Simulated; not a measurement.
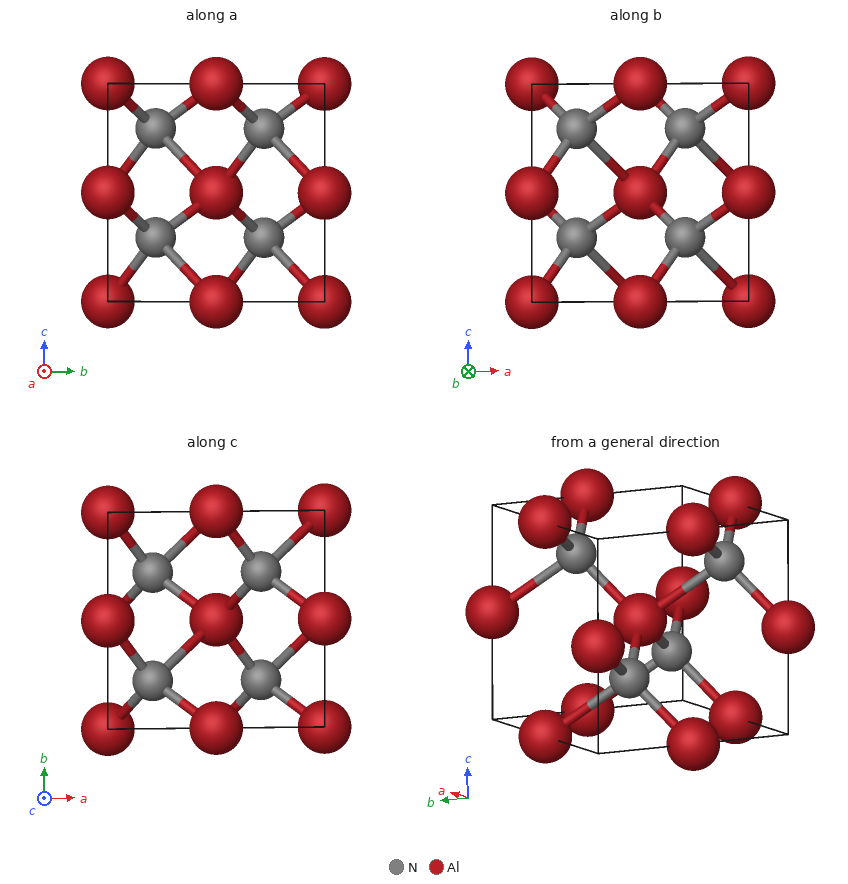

Ball-and-stick drawing of the structure, looking along the a axis, along the b axis, along the c axis and from a general direction. Lines trace the edges of the drawn cell (a repeat of the simulation cell).

The lattice constants are a = 4.32 Å, b = 4.32 Å, c = 4.34 Å, α = 90.11°, β = 89.75°, γ = 89.42°.

Q: Work out the formula from the picture.

A: AlN. The cell holds 4 Al, 4 N, counting shared atoms by their share.

Q: Identify the parent structure behind the distortion.

A: It is a distorted form of a face-centred cubic structure, space group F-43m (No. 216) within 0.60 Å: zinc blende (sphalerite type).

The cell started as a structure listed in the Materials Project. The cell was then strained or its atoms displaced on purpose. It was run through an electronic-structure code as a DFT input.

At this level of theory the cell isn't at rest (compressed, at 16 GPa and force components up to 2.1 eV/Å), so its distances can differ from those at equilibrium, the more so the softer the solid.

Timing: the PBEsol single point behind this (2 atoms in its input) took 4.7 s (wall time) on one thread (processor not recorded). Launch command: `dft run input.yaml --threads 1 --pin off --max-ram 1331MiB --backend cpu --events-out ev --progress --plain --runs-dir out`. The program was a development build.
